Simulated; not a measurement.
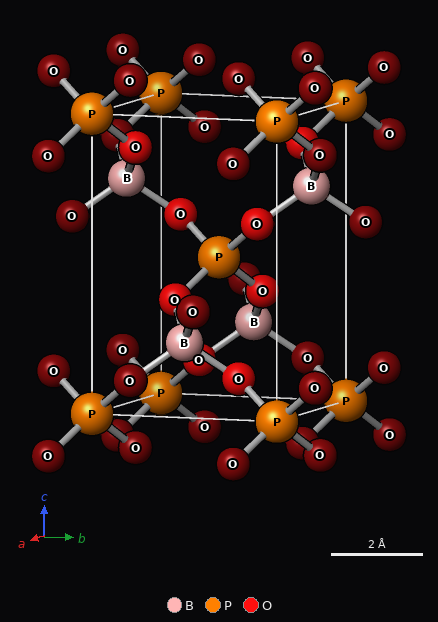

Fig. 1: The input geometry (ball-and-stick view of the cell 2 times as large as that of the calculation, set on its symmetry axes, seen slightly off an axis; neighbours outside the cell are drawn fainter).

**Band-structure calculation, with input and output: BPO₄**

BPO₄ (6 atoms in the cell), computed with DFT, PBE, plane waves, PAW, no spin polarisation.

The structure derives from an entry of the Crystallography Open Database. The geometry comes from this level: r2SCAN (a point of a series of strains). Figures and captions count atoms from 1; the log counts them from 0 in places.

### Output
```
scf.n_extra_bands = 5 over 16 filled bands (N_el = 32.0): the run solves 21 bands
Engine: dft, aarch64-unknown-linux-gnu
Pseudopotentials: kind: paw
Pseudopotential: B, paw, valence charge 3, recommended cutoff 420 eV (normal), B.paw
Pseudopotential: P, paw, valence charge 5, recommended cutoff 420 eV (normal), P.paw
Pseudopotential: O, paw, valence charge 6, recommended cutoff 420 eV (normal), O.paw
Functional definition: PBE
  parameter kappa = 0.804
  parameter beta = 0.06672455060314922
  exchange = pbe_x(kappa = kappa, mu = beta*pi^2/3)
  correlation = pbe_c(beta = beta)
Crystal: 6 atoms, lattice volume = 63.042 Å³
Basis set: ecut = 420 eV, 1259 PW (Γ), exchange–correlation on 64×64×64 points (8 copies of the dense FFT grid, shifted against one another)
Bands: 21, of which v1, the nominal top of the filled ones, is band 16 counted from 1 (15 counted from 0)
Symmetry: 4 space group operations
Space group: I-4 (ITA 82), of the structure as read, at distance tolerance 4.0e-5 Å
k-points: 78 of 512 (time reversal used)
Non-local potential: B, projectors of the file, l = 0: 2, l = 1: 2, l = 2: 1
Non-local potential: P, projectors of the file, l = 0: 2, l = 1: 2, l = 2: 2
Non-local potential: O, projectors of the file, l = 0: 2, l = 1: 2, l = 2: 1
PAW form: soft (Blöchl's): semilocal exchange-correlation on the pseudo side does not see the compensation charge
PAW one-centre angular grid: B, 110 points (default); XC on 64 Gauss nodes
PAW one-centre angular grid: P, 110 points (default); XC on 64 Gauss nodes
PAW one-centre angular grid: O, 110 points (default); XC on 64 Gauss nodes
Initial density: superposition of atomic densities (neutral atoms: chi_scale 0, normalization atom), corrected by the library's trained network
Initial wavefunctions: pseudopotential atomic-orbital guess
Functional: x = pbe(κ = 0.804, μ = 0.2195149727645171), c = pbe(β = 0.06672455060314922)
SCF iter   1: F=—  HF=-3185.110910 eV  |F-HF|=—  |Δ(HF+E_count)|=         —  Δρ=1.71e-3  dr2=5.65e-4  ethr=1.77e-3  ⟨swp⟩=7.7  Hψ=10631  notcnv=0
preconditioner: auto → none  [insulator: Δε(μ)=7.559 eV  Ē_g=17.725 eV  σ=0.020 eV  W_gap=1.00  n_scr=14 (ndim 8)  ℏωp=26.5 eV  f_vac=0.131  D(μ)=0.00/eV (n_scr^D=0)  ε∞_Penn≈3.2]
SCF iter   2: F=—  HF=-3185.113295 eV  |F-HF|=—  |Δ(HF+E_count)|=   2.39e-3  Δρ=1.11e-3  dr2=4.20e-4  ethr=1.76e-6  ⟨swp⟩=3.5  Hψ=4452  notcnv=0  defer=78
SCF iter   3: F=—  HF=-3185.113526 eV  |F-HF|=—  |Δ(HF+E_count)|=   2.31e-4  Δρ=5.55e-4  dr2=4.38e-5  ethr=1.31e-6  ⟨swp⟩=2.1  Hψ=2436  notcnv=0  defer=78
SCF iter   4: F=—  HF=-3185.113715 eV  |F-HF|=—  |Δ(HF+E_count)|=   1.89e-4  Δρ=1.28e-4  dr2=6.46e-6  ethr=1.37e-7  ⟨swp⟩=2.0  Hψ=2834  notcnv=0  defer=78
SCF iter   5: F=—  HF=-3185.113722 eV  |F-HF|=—  |Δ(HF+E_count)|=   7.16e-6  Δρ=5.71e-5  dr2=1.45e-6  ethr=2.02e-8  ⟨swp⟩=2.4  Hψ=2567  notcnv=0  defer=78
SCF iter   6: F=—  HF=-3185.113722 eV  |F-HF|=—  |Δ(HF+E_count)|=   3.67e-8  Δρ=1.97e-5  dr2=1.89e-7  ethr=4.52e-9  ⟨swp⟩=2.5  Hψ=2830  notcnv=0  defer=78
SCF iter   7: F=-3185.113722 eV  HF=-3185.113722 eV  |F-HF|=4.49e-9  |Δ(HF+E_count)|=   4.46e-8  Δρ=2.63e-6  dr2=6.18e-9  ethr=3.13e-10  ⟨swp⟩=15.5  Hψ=12825  notcnv=0
SCF 1 converged in 7 iterations: F = -3185.113722 eV  dr2 = 6.18e-9
  greatest PAW one-centre occupation: 0.865 electrons in one spin orbital (limit 2), on the O atom at site 5 (counted from 0), in its partial waves of l = 0
```

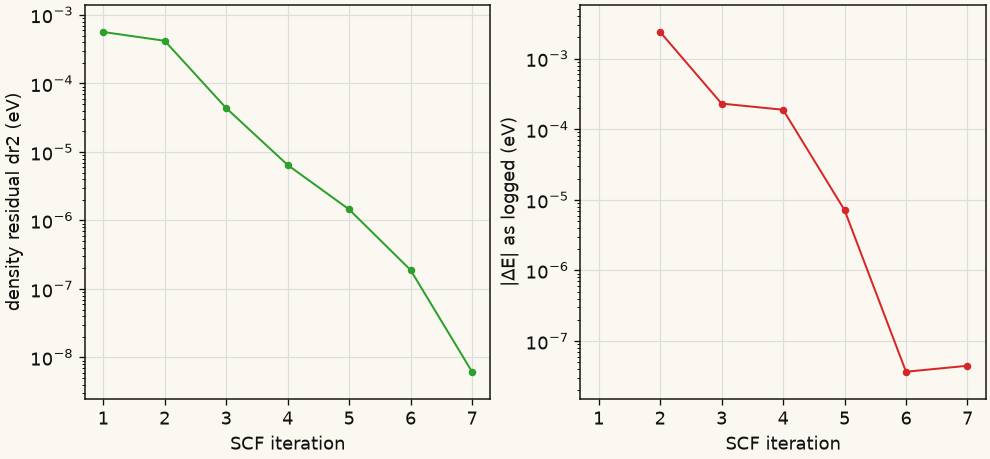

Fig. 2: Convergence of the self-consistent field: density residual dr2 and size of the energy change against the SCF iteration. The residual falls at every step.

```
NSCF: frozen V_eff on 9 k-points
SCF converged after 7 iterations
Free energy (F): -3185.113722 eV
Harris-Foulkes:  -3185.113722 eV  (|F-HF|=4.49e-9)
Internal energy: -3185.113722 eV  (E = F + TS)
E sigma→0 (E₀):  -3185.113722 eV
Fermi energy:    6.683989 eV
--- Per-component energies (eV) ---
  E_band       = -142.461931
  E_kinetic    = 841.836911
  E_local      = -1993.460041  (includes V_loc(G=0)·N_el)
  E_nonlocal   = 234.286872
  E_hartree    = 705.454835
  E_xc         = -390.924731
  E_vxc        = -478.438334  (∫ρ·V_xc dr)
  E_paw        = -1283.958957  (= ΣΔE_a)
  E_vpaw       = -157.606170  (= ΣTr[D̂ρ^β])
  E_aug_tail   = 0.010231  (compensation charges beyond the density's cutoff)
  E_ewald      = -1298.358841
  E_smearing   = -0.000000  (= −TS)
  E_closure    = -0.000000  (closes the sum)
  Σ components = -3185.113722   (vs F -3185.113722, Δ=0.00e0)
--- Forces (eV/Å), atoms counted from 1 ---
  atom   1  B     -0.00000000     0.00000000     0.00000000
  atom   2  P      0.00000000    -0.00000000     0.00000000
  atom   3  O      0.31197680     0.27084985     0.18738340
  atom   4  O      0.27084985    -0.31197680    -0.18738340
  atom   5  O     -0.31197680    -0.27084985     0.18738340
  atom   6  O     -0.27084985     0.31197680    -0.18738340
  max |Σ_I F_I| component: 1.11e-16 eV/Å
--- Stress (GPa, compression-positive) ---
        6.382111       0.000016       0.000000
       -0.000016       6.382111       0.000000
        0.000000       0.000000       6.007948
  P = ⅓ Tr σ = 6.2574 GPa (62.574 kbar)
--- Band table (eV; the first three rows and the last of 78) ---
  k-point 0: bands = ["-18.2761", "-14.9382", "-14.9382", "-14.7295", "-7.9239", "-4.1447", "-4.1447", "-3.4917", "-0.4058", "0.6142", "1.2707", "1.6753", "1.6753", "1.8079", "2.6648", "2.6648", "10.4410", "11.4942", "13.6989", "13.6989", "15.0554"]
  k-point 1: bands = ["-18.1845", "-15.1057", "-14.9547", "-14.7555", "-7.7285", "-4.3102", "-4.0126", "-3.3401", "-0.4992", "0.7045", "1.1990", "1.5104", "1.6429", "1.7343", "2.6613", "2.6991", "10.8445", "11.7058", "13.4837", "13.6769", "14.9958"]
  k-point 2: bands = ["-17.9228", "-15.5301", "-14.9914", "-14.8283", "-7.2112", "-4.6666", "-3.6636", "-3.0670", "-0.7054", "0.6840", "0.9090", "1.0767", "1.5504", "2.0060", "2.6503", "2.7741", "11.7578", "12.1479", "13.0676", "13.8058", "14.9533"]
  k-point 77: bands = ["-17.3106", "-16.3304", "-15.0424", "-15.0424", "-5.4494", "-5.0803", "-3.1791", "-3.1791", "-0.1447", "0.2439", "0.5461", "0.5461", "0.7488", "0.9322", "2.8803", "2.8803", "12.5937", "12.5937", "12.9853", "13.0483", "15.8322"]
```

### File rho_z.tsv
```
# z_ang	rho[e/angstrom^3]
# format = dft-planar-average/11
# lattice	-2.175864136	2.175864136	3.328932280
# lattice	2.175864136	-2.175864136	3.328932280
# lattice	2.175864136	2.175864136	-3.328932280
# sites	6
# site	5	-0.000000000	2.175864136	1.664466140
# site	15	0.000000000	0.000000000	0.000000000
# site	8	0.603871126	1.125584909	0.844666196
# site	8	-1.050279227	1.571993010	2.484266084
# site	8	1.571993010	1.050279227	4.173598477
# site	8	3.226143363	0.603871126	-0.844666196
0.000000	5.183203e-1
0.141665	5.208455e-1
0.283330	5.261963e-1
0.424994	5.291929e-1
0.566659	5.247759e-1
0.708324	5.106502e-1
0.849989	4.889459e-1
0.991653	4.663803e-1
1.133318	4.518783e-1
1.274983	4.520273e-1
1.416648	4.670980e-1
1.558312	4.909667e-1
1.699977	5.154193e-1
1.841642	5.349942e-1
1.983307	5.482378e-1
2.124971	5.557417e-1
2.266636	5.581742e-1
2.408301	5.557417e-1
2.549966	5.482378e-1
2.691631	5.349942e-1
2.833295	5.154193e-1
2.974960	4.909667e-1
3.116625	4.670980e-1
3.258290	4.520273e-1
3.399954	4.518783e-1
3.541619	4.663803e-1
3.683284	4.889459e-1
3.824949	5.106502e-1
3.966613	5.247759e-1
4.108278	5.291929e-1
4.249943	5.261963e-1
4.391608	5.208455e-1
```

### File v_z.tsv
```
# z_ang	v_es[eV]	v_tot[eV]
# format = dft-planar-average/11
# xc	pbe
# density_cutoff_ev	1680
# datasets	B=:simpson_from_first_knot:soft	P=:simpson_from_first_knot:soft	O=:simpson_from_first_knot:soft
# lattice	-2.175864136	2.175864136	3.328932280
# lattice	2.175864136	-2.175864136	3.328932280
# lattice	2.175864136	2.175864136	-3.328932280
# sites	6
# site	5	-0.000000000	2.175864136	1.664466140
# site	15	0.000000000	0.000000000	0.000000000
# site	8	0.603871126	1.125584909	0.844666196
# site	8	-1.050279227	1.571993010	2.484266084
# site	8	1.571993010	1.050279227	4.173598477
# site	8	3.226143363	0.603871126	-0.844666196
0.000000	-9.852374e-1	-1.100523e1
0.141665	-8.296871e-1	-1.080960e1
0.283330	-3.653401e-1	-1.025008e1
0.424994	3.386180e-1	-9.427737e0
0.566659	1.142428e0	-8.496772e0
0.708324	2.007027e0	-7.527800e0
0.849989	2.816740e0	-6.660501e0
0.991653	3.434124e0	-6.014156e0
1.133318	3.855674e0	-5.572573e0
1.274983	4.072465e0	-5.343800e0
1.416648	4.046976e0	-5.364751e0
1.558312	3.761056e0	-5.667211e0
1.699977	3.175000e0	-6.309646e0
1.841642	2.394379e0	-7.171936e0
1.983307	1.695275e0	-7.951643e0
2.124971	1.247143e0	-8.466342e0
2.266636	1.103048e0	-8.638936e0
2.408301	1.247143e0	-8.466342e0
2.549966	1.695275e0	-7.951643e0
2.691631	2.394379e0	-7.171936e0
2.833295	3.175000e0	-6.309646e0
2.974960	3.761056e0	-5.667211e0
3.116625	4.046976e0	-5.364751e0
3.258290	4.072465e0	-5.343800e0
3.399954	3.855674e0	-5.572573e0
3.541619	3.434124e0	-6.014156e0
3.683284	2.816740e0	-6.660501e0
3.824949	2.007027e0	-7.527800e0
3.966613	1.142428e0	-8.496772e0
4.108278	3.386180e-1	-9.427737e0
4.249943	-3.653401e-1	-1.025008e1
4.391608	-8.296871e-1	-1.080960e1
```

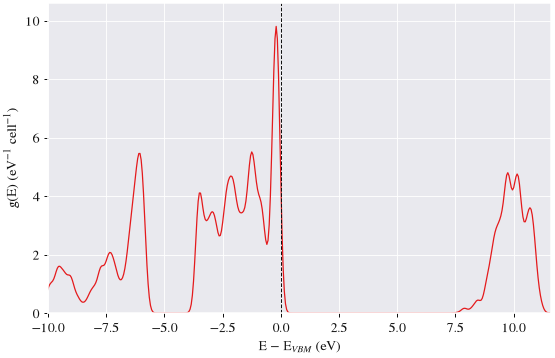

Fig. 3: Density of states (the curve is built from the levels of the k mesh with Gaussians 0.3 eV wide, which also blur the band edges), with energies from the valence-band top. There is a gap of 7.56 eV on the k-point mesh. Small ripples come from the finite k-point mesh.

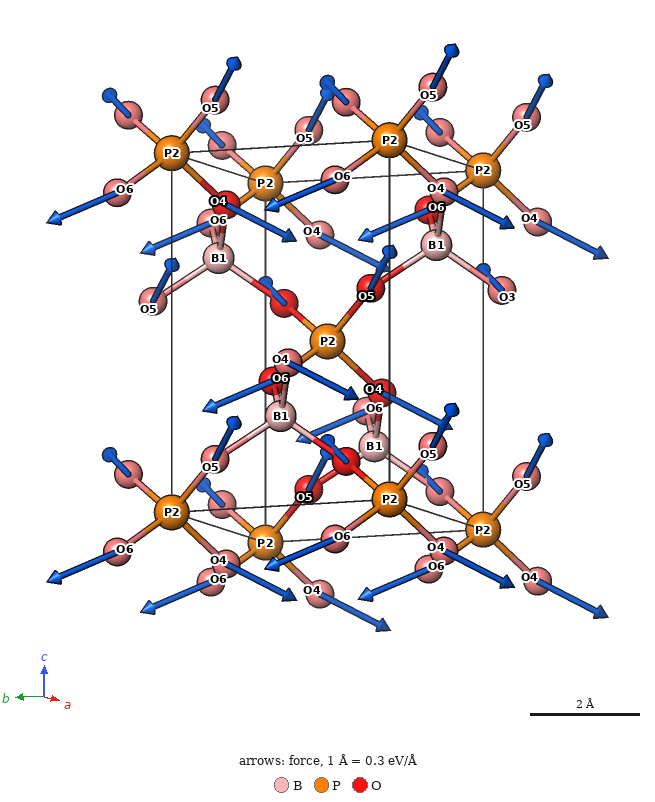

Fig. 4: Forces on the atoms as blue arrows (ball-and-stick view of the cell 2 times as large as that of the calculation, set on its symmetry axes, seen at an oblique angle; neighbours outside the cell are drawn fainter; atoms are numbered from 1 in the order of the input). The largest act on all 4 O atoms (0.45 eV/Å). The geometry is not a stationary point of this energy.

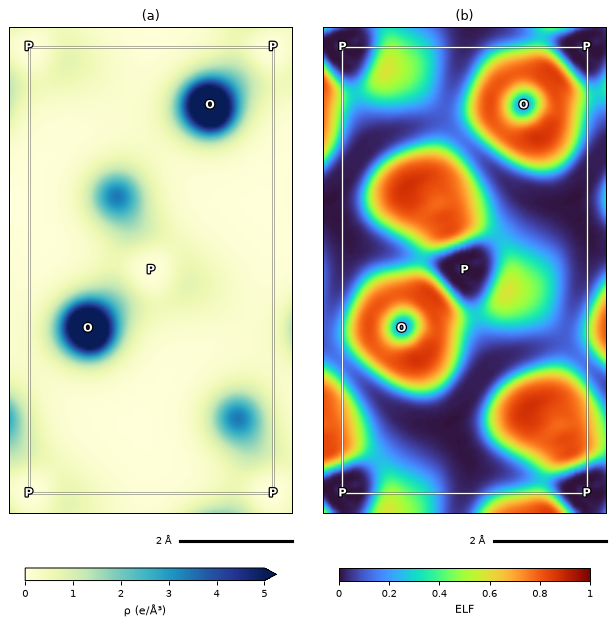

Fig. 5: (a) valence charge density (pseudo); (b) electron localisation function on the (101) plane of the conventional cell. P–O (1.53 Å): ρ at the midpoint is about 1.8 e/Å³; the ELF peaks at about 0.85 between the atoms (a polar covalent bond). Away from the nuclei the density in this plane falls to 0.01 e/Å³ at its lowest. The fields are those of the smooth PAW valence density.

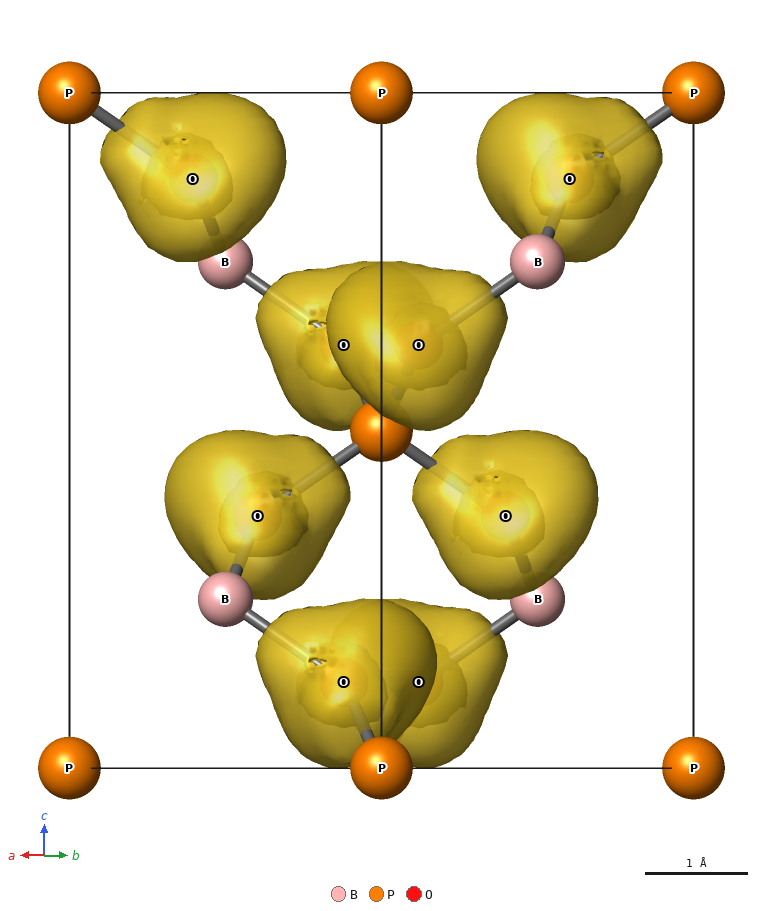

Fig. 6: Isosurface of the electron localisation function at 0.75 (yellow), seen along [110]. Only the valence region is drawn (cores and ρ < 0.01 e/Å³ removed). Sticks mark near contacts. The outline is the cell set on symmetry axes. Along the contacts the grid gives the following. P–O (1.53 Å): the ELF peaks at about 0.85 between the atoms (a polar covalent bond).

The run was set up as follows.

### Input
```yaml
crystal:
  lattice:
    - [-2.1758641358, 2.1758641358, 3.3289322804]
    - [2.1758641358, -2.1758641358, 3.3289322804]
    - [2.1758641358, 2.1758641358, -3.3289322804]
  atoms:
    - { symbol: B, position: [0.75, 0.25, 0.5] }
    - { symbol: P, position: [0.0, 0.0, 0.0] }
    - { symbol: O, position: [0.3855198224, 0.2656332509, 0.3974182042] }
    - { symbol: O, position: [0.7343667491, 0.1317849533, 0.1198865715] }
    - { symbol: O, position: [0.8682150467, 0.9881016182, 0.6025817958] }
    - { symbol: O, position: [0.0118983818, 0.6144801776, 0.8801134285] }
kpoints:
  mp_grid: { grid: [8, 8, 8] }
  band_path:
    path:
      - [0.0, 0.0, 0.0]
      - [0.0, 0.0, 0.5]
      - [0.25, 0.25, 0.25]
      - [0.0, 0.5, 0.0]
      - [0.5, 0.5, -0.5]
      - [0.3568055044, 0.6431944956, -0.3568055044]
      - [-0.3568055044, 0.3568055044, 0.3568055044]
      - [-0.2136110088, 0.2136110088, 0.5]
      - [0.5, 0.5, -0.2136110088]
    npoints: 1
hamiltonian:
  xc: pbe
scf:
  occupations: { method: fermi_dirac, width: 0.02 }
  n_extra_bands: 5
output:
  forces: true
  stress: true
  eigenvalues: true
  write_density: true
  write_potential: true
  elf: true
  volumetric_format: npy
```

Run as:
```bash
dft run input.yaml --threads 4 --pin off --max-ram 4608MiB --backend cpu --events-out ev --progress --plain --runs-dir out
```

### Summary

```tsv
quantity	value
outcome	converged
space group (tolerance 0.01 Å)	I-4 (82)
electrons treated	32
free energy	−3185.1137 eV
Fermi energy	6.684 eV
gap on the k-point mesh	7.56 eV
pressure	6.26 GPa
largest force (length of the vector)	0.454 eV/Å
hardware	4 threads of Arm Neoverse V1, 24 GiB of memory available, shared host
wall time	5 s (CPU time 19 s)
peak memory	0.44 GiB
```

### Remarks

The cell is under a pressure of 6.3 GPa at this level, so it is not at its equilibrium volume.
